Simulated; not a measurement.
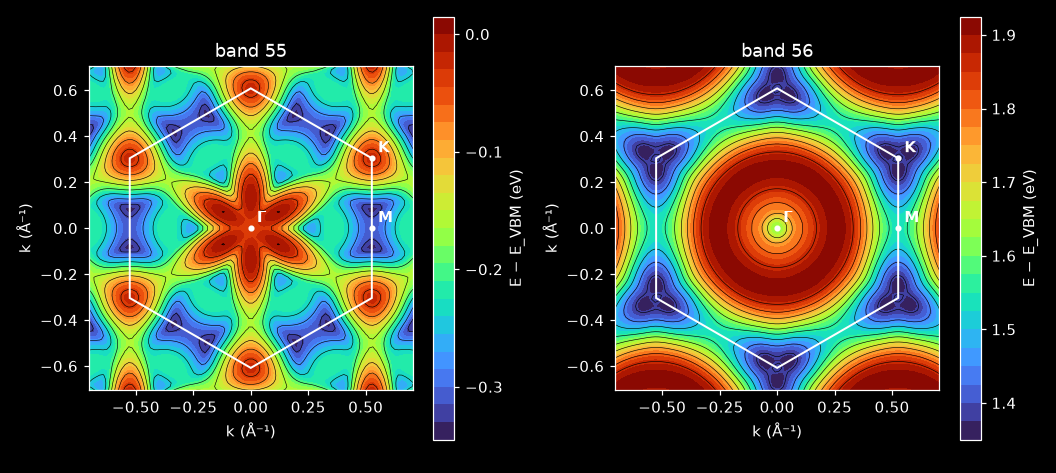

Two bands of a single layer of AlSiTe₃ (space group of the slab cell P-31m) over the plane of the sheet: the highest mostly filled and the lowest mostly empty one.

Level of theory: DFT PBE, scalar-relativistic, plane waves, PAW; levels and slopes on a dense k mesh at the converged density. No spin polarisation. Mesh 36×36×1, interpolated with the band slopes. Cell and positions as given, without relaxation. The cell comes from a database of computed structures, not from a measurement.

**Give both levels and their distance at the named points.**

| point | lower band (eV) | upper band (eV) | distance (eV) |
| --- | --- | --- | --- |
| Γ | −0.04 | 1.62 | 1.66 |
| K | −0.02 | 1.40 | 1.42 |
| M | −0.31 | 1.54 | 1.85 |

**Where are the band edges of the whole zone?**

The valence band has six equivalent maxima on the K–Γ line, principal masses 0.14 and 0.86 mₑ; the conduction band has six equivalent minima on the M–K line, principal masses 0.26 and 0.34 mₑ. The gap is indirect, 1.36 eV at this level of theory, which underestimates gaps and can reorder valleys that lie close. It is nearly direct: the smallest vertical gap, on the K–Γ line, is only 1.41 eV, so the kind of gap isn't settled at this level. Another valley lies within 0.05 eV of an edge.

Spin-orbit coupling, left out here, can change the gap, its kind, the place of the band edges and the masses, since the compound holds Te.

The run behind this (10 atoms in its input) needed 2.7 min (wall time) on 4 threads of Arm Neoverse N1, with a peak memory of 3 GiB. Command: `dft run input.yaml --threads 4 --pin off --max-ram 9216MiB --backend cpu --events-out ev --progress --plain --runs-dir out`. The host was shared, and the program was a development build.
